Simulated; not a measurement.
# Calculations on Ti₂C

### Relaxation

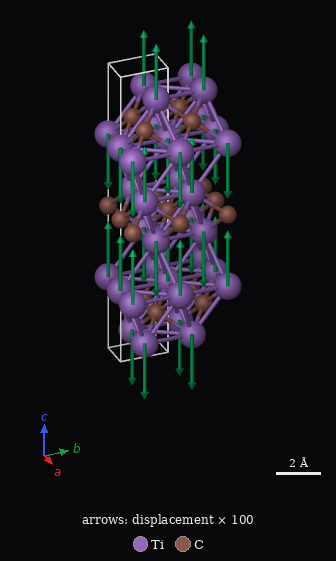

A relaxation of crystalline Ti2C (set up in R-3m). The starting structure is drawn; green arrows show the displacements (the part carried along by the change of the cell is left out), 100 times their true length.

Style: ball-and-stick. Shown: the conventional cell (3 times the calculation's cell), repeated 2 × 2 × 1 with one cell outlined, slightly off an axis. Lengths and directions refer to the drawn axes.

Case: relaxed at 30 GPa.

Computed with DFT PBEsol, scalar-relativistic, plane waves, PAW. Settings: plane-wave cutoff 420 eV; k-point mesh 18 × 18 × 18; occupations gaussian; smearing width 0.1 eV; target pressure 30 GPa; no spin polarisation; cell and atoms relaxed; force threshold 0.008 eV/Å; at most 50 steps.

### Atoms of which element are displaced furthest, and by how much?

Titanium: up to 0.026 Å, against 0.000 Å for carbon.

### What happened in the run?

The largest moves relative to the cell, 0.026 Å, are those of Ti atoms. C stays in place. Cell: a = b 2.914 → 2.927 Å (+0.4 %), c 13.483 → 13.410 Å (−0.5 %). Volume +0.3 %. Some distances before and after: Ti–Ti 2.830 → 2.782 Å, Ti–Ti 2.785 → 2.822 Å, C–Ti 2.015 → 2.033 Å, Ti–Ti 2.914 → 2.927 Å. The space group stays R-3m (No. 166). Over 3 accepted moves (4 points after the start) the energy falls by 15.1 meV per atom. With the target pressure of 30 GPa, the enthalpy E + pV changes by −8.0 meV per atom. Largest force component: 0.84 eV/Å at the start, 0.00041 eV/Å at the end. The pressure goes from 34.39 to 29.99 GPa. At 1 point the geometry stayed and the basis and grid were re-selected for the new cell (energy shift of less than 0.05 meV per atom at most each time). Cost: 33 s on 1 thread of AMD EPYC 9R45 96-Core Processor (Zen 5), on a shared host, peak memory 0.66 GiB.

### Relaxation

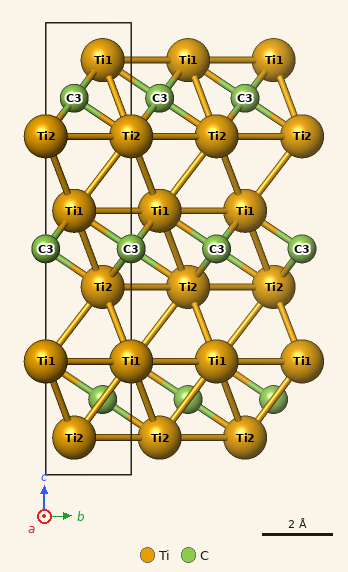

A crystal of Ti$_{2}$C (set up in R-3m), before the relaxation. The picture is a ball-and-stick view of the conventional cell (3 times the calculation's cell), repeated 1 × 3 × 1 with one cell outlined, seen along the a axis. Lengths and directions refer to the drawn axes.

Case: relaxed at 60 GPa.

All numbers below come from DFT PBEsol, scalar-relativistic, plane waves, PAW.

Input
```yaml
crystal:
  lattice:
    - [1.4250042502, 0.8227265874, 4.3525087048]
    - [-1.4250042502, 0.8227265874, 4.3525087048]
    - [0.0, -1.6454531749, 4.3525087048]
  atoms:
    - { symbol: Ti, position: [0.2509333425, 0.2509333425, 0.2509333425] }
    - { symbol: Ti, position: [0.7490666575, 0.7490666575, 0.7490666575] }
    - { symbol: C, position: [0.5, 0.5, 0.5] }
basis:
  ecutwfc: 420
kpoints:
  mp_grid: { grid: [18, 18, 18] }
hamiltonian:
  xc: pbesol
scf:
  occupations: { method: gaussian, width: 0.1 }
output:
  forces: true
  stress: true
  eigenvalues: true
relax:
  adjacent_minimum: "off"
  f_tol: 0.008
  max_steps: 50
  cell: { stress_tol: 0.08, p_target: 60.0 }
```

Run as
```bash
dft run input.yaml --threads 1 --pin off --max-ram 2560MiB --backend cpu --events-out ev --progress --plain --runs-dir out
```

### Where does the relaxation end?

The largest moves relative to the cell, 0.039 Å, are those of Ti1 and Ti2. Ti2 goes along −c. C stays in place. The drawn cell changes as follows: a = b 2.850 → 2.852 Å (+0.1 %), c 13.058 → 12.791 Å (−2.0 %); the volume changes by −1.9 %. Among the contacts that change: Ti1–Ti2 2.709 → 2.614 Å, Ti1–Ti2 (another image) 2.748 → 2.775 Å, Ti1–C3 1.979 → 1.990 Å. The space group stays R-3m (No. 166). Over 4 accepted moves (5 points after the start) the energy rises by 56.4 meV per atom. With the target pressure of 60 GPa, the enthalpy E + pV changes by −15.4 meV per atom. The largest force component goes from 1.1 to 0.00043 eV/Å. The pressure goes from 58.44 to 59.98 GPa. The SCF was repeated once at an unchanged geometry on a basis and grid sized afresh for the cell, which shifted the energy by 0.2 meV per atom at most. Cost: 36 s on 1 thread of AMD EPYC 9R45 96-Core Processor (Zen 5), on a shared host, peak memory 0.65 GiB.

History of the run:

| step | E − E(0), meV/atom | largest force component, eV/Å | pressure, GPa | volume, Å³/atom | note |
| --- | --- | --- | --- | --- | --- |
| 0 | 0.00 | 1.0811 | 58.44 | 10.206 |  |
| 1 | 109.64 | 0.1134 | 64.93 | 9.879 |  |
| 2 | 52.24 | 0.0150 | 59.66 | 10.025 |  |
| 3 | 55.48 | 0.0030 | 59.95 | 10.016 |  |
| 4 | 56.26 | 0.0003 | 60.00 | 10.014 |  |
| 5 | 56.45 | 0.0004 | 59.98 | 10.014 | same geometry, new basis |

After the run, drawn alike:

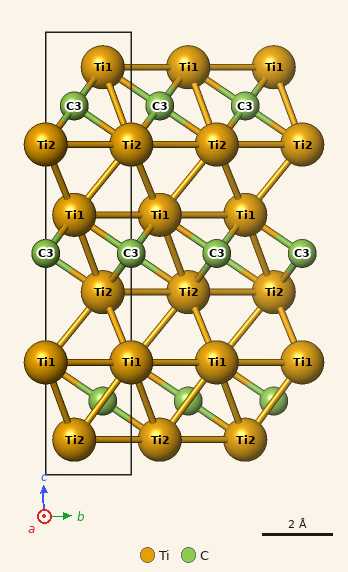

### A change

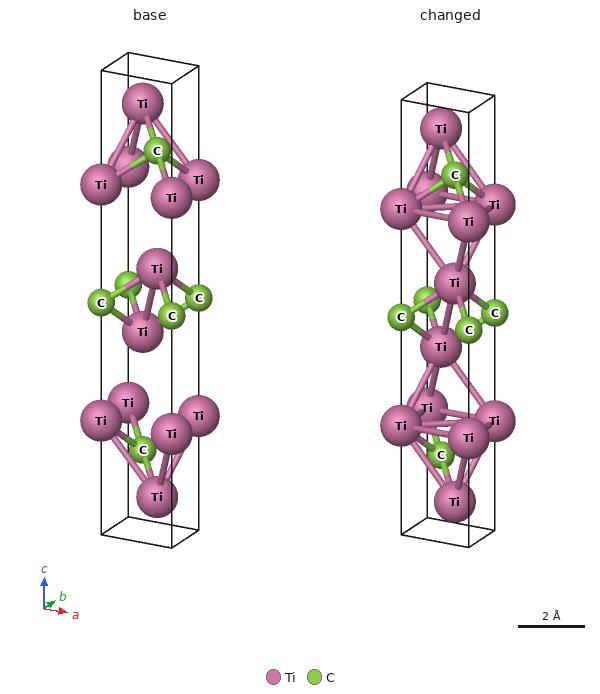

Left: crystalline Ti$_{2}$C (set up in R-3m). Right: the same structure after one change, at the same scale. The picture is a ball-and-stick view of the conventional cell (3 times the calculation's cell), seen slightly off an axis. Lengths and directions refer to the drawn axes.

The calculation used an electronic-structure code, DFT PBEsol, scalar-relativistic, plane waves, PAW. Settings: plane-wave cutoff 420 eV; k-point mesh 18 × 18 × 18; occupations gaussian; smearing width 0.1 eV; no spin polarisation.

The crystal is put under a hydrostatic pressure of 30 GPa. Cell and atoms are relaxed at that pressure.

**How do the computed properties respond?**

The drawn cell changes as follows: a = b 3.053 → 2.927 Å (−4.1 %), c 14.318 → 13.410 Å (−6.3 %); the volume changes by −13.9 %. The largest moves relative to the cell, 0.069 Å, are those of Ti atoms. C stays in place. Near-neighbour distances before and after: Ti–Ti 3.056 → 2.782 to 2.927 Å, C–Ti 2.095 → 2.033 Å, Ti–Ti 2.871 → 2.822 Å. The space group stays R-3m (No. 166). Energy change: +145 meV per atom. Pressure: 0.0 GPa before, 30.0 GPa after.

### Series

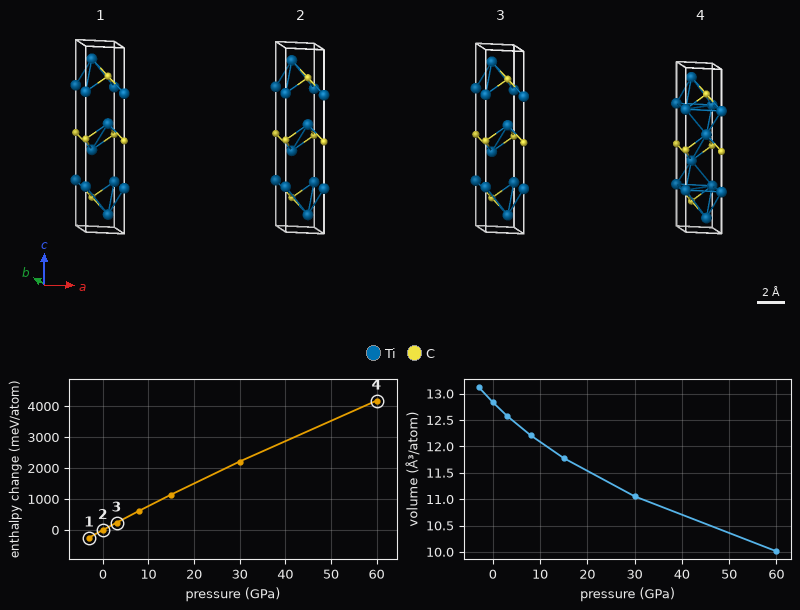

Members of a series of calculations on a crystal of Ti$_{2}$C (set up in R-3m), marked on the first curve. The picture is a ball-and-stick view of the conventional cell (3 times the calculation's cell), seen slightly off an axis. Lengths and directions refer to the drawn axes.

All numbers below come from an electronic-structure code, DFT PBEsol, scalar-relativistic, plane waves, PAW. Set-up: plane-wave cutoff 420 eV; k-point mesh 18 × 18 × 18; occupations gaussian; smearing width 0.1 eV; no spin polarisation.

**How does the crystal respond to pressure?**

The structure is relaxed at several pressures. 1 (pressure −3.0 GPa): enthalpy change −243 meV/atom, volume 13.13 Å³ per atom. 2 (pressure 0.0 GPa): enthalpy change 0.0 meV/atom, volume 12.84 Å³ per atom. 3 (pressure 3.0 GPa): enthalpy change 238 meV/atom, volume 12.58 Å³ per atom. 4 (pressure 60.0 GPa): enthalpy change 4182 meV/atom, volume 10.01 Å³ per atom. The rest compares 1 with 4. Cell: a = b 3.071 → 2.852 Å (−7.1 %), c 14.466 → 12.791 Å (−11.6 %). Volume −23.7 %. Near-neighbour distances before and after: Ti–Ti 3.112 → 2.614 Å, Ti–Ti 3.071 → 2.852 Å, C–Ti 2.104 → 1.990 Å.
